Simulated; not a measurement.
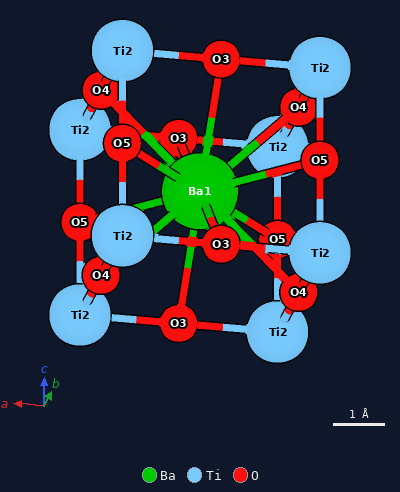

**Figure 1.** The structure as given in the input (ball-and-stick view of the cell of the calculation, seen at an oblique angle; atoms are numbered from 1 in the order of the input).

**Two runs on BaTiO3**

System: BaTiO3 (5 atoms in the cell).
Method of run 1: DFT, r2SCAN, plane waves, PAW, no spin polarisation.

The structure derives from a Materials Project entry. The geometry comes from this level: r2SCAN. Text and figures count atoms from 1; the logs count them from 0 in places.

## Input file, run 1
```yaml
crystal:
  lattice:
    - [3.9940950465, 0.0, 0.0]
    - [0.0, 3.9940950465, 0.0]
    - [0.0, 0.0, 3.9940950465]
  atoms:
    - { symbol: Ba, position: [0.5, 0.5, 0.5] }
    - { symbol: Ti, position: [0.0, 0.0, 0.0] }
    - { symbol: O, position: [0.5, 0.0, 0.0] }
    - { symbol: O, position: [0.0, 0.5, 0.0] }
    - { symbol: O, position: [0.0, 0.0, 0.5] }
kpoints:
  mp_grid: { grid: [6, 6, 6] }
  band_path:
    path: [[0.0, 0.0, 0.0], [0.0, 0.5, 0.0], [0.5, 0.5, 0.0], [0.5, 0.5, 0.5]]
    npoints: 1
hamiltonian:
  xc: r2scan
scf:
  occupations: { method: fixed }
  n_extra_bands: 5
output:
  forces: true
  stress: true
  eigenvalues: true
```

Command:
```bash
dft run input.yaml --threads 4 --pin off --max-ram 6451MiB --backend cpu --events-out ev --progress --plain --runs-dir out
```

Hardware: 4 threads of Arm Neoverse V1, 24 GiB of memory available, shared host.

## Output, shortened to warnings, some set-up lines, iterations and results (run 1)
```
Basis set: ecut = 500 eV, 1647 PW (Γ), exchange–correlation on 120×120×120 points (64 copies of the dense FFT grid, shifted against one another)
Symmetry: 48 space group operations
k-points: 20 of 216
Initial density: superposition of atomic densities (neutral atoms: chi_scale 0, normalization atom), corrected by the library's trained network
[...]
SCF iter   1: F=—  HF=-10183.695792 eV  |F-HF|=—  |Δ(HF+E_count)|=         —  Δρ=2.19e-2  dr2=3.84e-1  dr2_τ=2.42e-1  ethr=1.77e-3  ⟨swp⟩=4.6  Hψ=2121  notcnv=0  defer=41
SCF iter   2: F=—  HF=-10183.800557 eV  |F-HF|=—  |Δ(HF+E_count)|=   1.05e-1  Δρ=1.12e-2  dr2=4.81e-2  dr2_τ=2.06e-2  ethr=9.61e-4  ⟨swp⟩=3.2  Hψ=1093  notcnv=0  defer=29
SCF iter   3: F=—  HF=-10183.794244 eV  |F-HF|=—  |Δ(HF+E_count)|=   6.31e-3  Δρ=3.68e-3  dr2=5.76e-3  dr2_τ=4.25e-4  ethr=1.20e-4  ⟨swp⟩=2.3  Hψ=728  notcnv=0  defer=47
SCF iter   4: F=—  HF=-10183.793462 eV  |F-HF|=—  |Δ(HF+E_count)|=   7.82e-4  Δρ=1.54e-3  dr2=1.06e-3  dr2_τ=1.63e-4  ethr=1.44e-5  ⟨swp⟩=2.4  Hψ=855  notcnv=0  defer=51
SCF iter   5: F=—  HF=-10183.793307 eV  |F-HF|=—  |Δ(HF+E_count)|=   1.55e-4  Δρ=3.26e-4  dr2=5.12e-5  dr2_τ=4.03e-6  ethr=2.66e-6  ⟨swp⟩=2.0  Hψ=709  notcnv=0  defer=54
SCF iter   6: F=—  HF=-10183.793310 eV  |F-HF|=—  |Δ(HF+E_count)|=   3.18e-6  Δρ=8.03e-5  dr2=4.82e-6  dr2_τ=3.09e-7  ethr=1.28e-7  ⟨swp⟩=2.7  Hψ=870  notcnv=0  defer=21
SCF iter   7: F=-10183.793310 eV  HF=-10183.793310 eV  |F-HF|=1.06e-10  |Δ(HF+E_count)|=   4.63e-7  Δρ=8.53e-6  dr2=3.80e-8  dr2_τ=1.07e-8  ethr=2.50e-10  ⟨swp⟩=8.9  Hψ=3137  …
SCF 1 converged in 7 iterations: F = -10183.793310 eV  dr2 = 3.80e-8
NSCF: frozen V_eff on 4 k-points
SCF converged after 7 iterations
Free energy (F): -10183.793310 eV
Harris-Foulkes:  -10183.793310 eV  (|F-HF|=1.06e-10)
Internal energy: -10183.793310 eV  (E = F + TS)
E sigma→0 (E₀):  -10183.793310 eV
Fermi energy:    10.081473 eV
--- Per-component energies (eV) ---
  E_band       = -170.437212
  E_kinetic    = 974.004376
  E_local      = -2083.950250  (includes V_loc(G=0)·N_el)
  E_nonlocal   = 199.325976
  E_hartree    = 814.281735
  E_xc         = -475.514493
  E_vxc        = -604.446836  (∫ρ·V_xc dr)
  E_paw        = -6784.857931  (= ΣΔE_a)
  E_vpaw       = -320.651441  (= ΣTr[D̂ρ^β])
  E_aug_tail   = 0.002994  (compensation charges beyond the density's cutoff)
  E_vtau       = 36.715711  (kinetic-family band-sum trace: ∫τ·v_τ [+ j·A + Jᵃ·Aᵃ] dr)
  E_ewald      = -2826.806853
  E_core_change = -0.278864  (= ΣΔE_core)
  E_smearing   = -0.000000  (= −TS)
  E_closure    = 0.000000  (closes the sum)
  Σ components = -10183.793310   (vs F -10183.793310, Δ=0.00e0)
--- Forces (eV/Å), atoms counted from 1 ---
  atom   1  Ba     0.00000000     0.00000000     0.00000000
  atom   2  Ti    -0.00000000     0.00000000     0.00000000
  atom   3  O      0.00000000    -0.00000000     0.00000000
  atom   4  O      0.00000000     0.00000000     0.00000000
  atom   5  O      0.00000000     0.00000000     0.00000000
  max |Σ_I F_I| component: 5.78e-29 eV/Å
--- Stress (GPa, compression-positive) ---
       -0.006991       0.000000       0.000000
        0.000000      -0.006991       0.000000
        0.000000       0.000000      -0.006991
  P = ⅓ Tr σ = -0.0070 GPa (-0.070 kbar)
```

For run 2 the input was changed thus:
```diff
-    path: [[0.0, 0.0, 0.0], [0.0, 0.5, 0.0], [0.5, 0.5, 0.0], [0.5, 0.5, 0.5]]
-    npoints: 1
+    path:
+      - [[0.0, 0.0, 0.0], [-2.510830995573e-51, 0.5, -8.036571997691e-36], [0.5, 0.5, 1.205485799654e-35], [0.0, 0.0, 0.0], [0.5, 0.5, 0.5], [-2.510830995573e-51, 0.5, -8.036571997691e-36]]
+      - [[0.5, 0.5, 0.5], [0.5, 0.5, 1.205485799654e-35]]
+    npoints: 10
-  xc: r2scan
+  xc: pbe
-  occupations: { method: fixed }
+  occupations: { method: fermi_dirac, width: 0.02 }
```

What does this change do to the results?

The total energies belong to different methods, so their difference says nothing on which is more stable or more accurate. The gap on the mesh goes from 2.17 to 1.82 eV. The pressure goes from −0.01 to 3.21 GPa. The functional changes from r2SCAN to PBE. The SCF takes 6 iterations against 7. The default cutoff goes from 500 to 420 eV with the change. The plane waves at Γ go from 1647 to 1237.

## Output, shortened to warnings, some set-up lines, iterations and results (run 2)
```
Basis set: ecut = 420 eV, 1237 PW (Γ), exchange–correlation on 54×54×54 points (8 copies of the dense FFT grid, shifted against one another)
Symmetry: 48 space group operations
k-points: 20 of 216
Initial density: superposition of atomic densities (neutral atoms: chi_scale 0, normalization atom), corrected by the library's trained network
[...]
SCF iter   1: F=—  HF=-10159.552869 eV  |F-HF|=—  |Δ(HF+E_count)|=         —  Δρ=1.57e-3  dr2=7.66e-4  ethr=1.77e-3  ⟨swp⟩=6.3  Hψ=2516  notcnv=0
SCF iter   2: F=—  HF=-10159.553156 eV  |F-HF|=—  |Δ(HF+E_count)|=   2.87e-4  Δρ=7.69e-4  dr2=1.93e-4  ethr=1.92e-6  ⟨swp⟩=2.1  Hψ=1047  notcnv=0  defer=4
SCF iter   3: F=—  HF=-10159.553286 eV  |F-HF|=—  |Δ(HF+E_count)|=   1.30e-4  Δρ=1.05e-4  dr2=1.25e-5  ethr=4.84e-7  ⟨swp⟩=2.7  Hψ=765  notcnv=0  defer=6
SCF iter   4: F=—  HF=-10159.554036 eV  |F-HF|=—  |Δ(HF+E_count)|=   7.49e-4  Δρ=4.71e-5  dr2=1.33e-6  ethr=3.12e-8  ⟨swp⟩=2.0  Hψ=863  notcnv=0  defer=6
SCF iter   5: F=-10159.554036 eV  HF=-10159.554036 eV  |F-HF|=1.60e-8  |Δ(HF+E_count)|=   1.36e-8  Δρ=8.91e-6  dr2=1.62e-8  ethr=3.34e-9  ⟨swp⟩=2.1  Hψ=787  notcnv=0  defer=6
SCF iter   6: F=-10159.554036 eV  HF=-10159.554036 eV  |F-HF|=1.34e-9  |Δ(HF+E_count)|=   1.55e-8  Δρ=2.65e-6  dr2=2.13e-9  ethr=4.05e-11  ⟨swp⟩=6.2  Hψ=2305  notcnv=0
SCF 1 converged in 6 iterations: F = -10159.554036 eV  dr2 = 2.13e-9
NSCF: frozen V_eff on 62 k-points
SCF converged after 6 iterations
Free energy (F): -10159.554036 eV
Harris-Foulkes:  -10159.554036 eV  (|F-HF|=1.34e-9)
Internal energy: -10159.554036 eV  (E = F + TS)
E sigma→0 (E₀):  -10159.554036 eV
Fermi energy:    11.310312 eV
--- Per-component energies (eV) ---
  E_band       = -136.466841
  E_kinetic    = 970.650032
  E_local      = -2086.025163  (includes V_loc(G=0)·N_el)
  E_nonlocal   = 203.464681
  E_hartree    = 815.398792
  E_xc         = -491.727605
  E_vxc        = -546.499597  (∫ρ·V_xc dr)
  E_paw        = -6744.515435  (= ΣΔE_a)
  E_vpaw       = -308.863217  (= ΣTr[D̂ρ^β])
  E_aug_tail   = 0.007515  (compensation charges beyond the density's cutoff)
  E_ewald      = -2826.806853
  E_smearing   = -0.000000  (= −TS)
  E_closure    = 0.000000  (closes the sum)
  Σ components = -10159.554036   (vs F -10159.554036, Δ=0.00e0)
--- Forces (eV/Å), atoms counted from 1 ---
  atom   1  Ba     0.00000000    -0.00000000     0.00000000
  atom   2  Ti    -0.00000000    -0.00000000    -0.00000000
  atom   3  O      0.00000000    -0.00000000     0.00000000
  atom   4  O      0.00000000     0.00000000    -0.00000000
  atom   5  O      0.00000000    -0.00000000     0.00000000
  max |Σ_I F_I| component: 3.09e-29 eV/Å
--- Stress (GPa, compression-positive) ---
        3.205448       0.000000       0.000000
        0.000000       3.205448       0.000000
        0.000000       0.000000       3.205448
  P = ⅓ Tr σ = 3.2054 GPa (32.054 kbar)
```

## The two runs side by side

| quantity | run 1 | run 2 |
| --- | --- | --- |
| outcome | converged | converged |
| free energy per atom (eV) | −2036.7587 | −2031.9108 |
| gap on the mesh (eV) | 2.17 | 1.82 |
| pressure (GPa) | −0.01 | 3.21 |
| largest force (eV/Å) | 0.000 | 0.000 |
| SCF iterations | 7 | 6 |
| irreducible k-points | 20 | 20 |
| plane waves at Γ | 1647 | 1237 |
| wall time (shared host) | 2.1 s | 1.9 s |
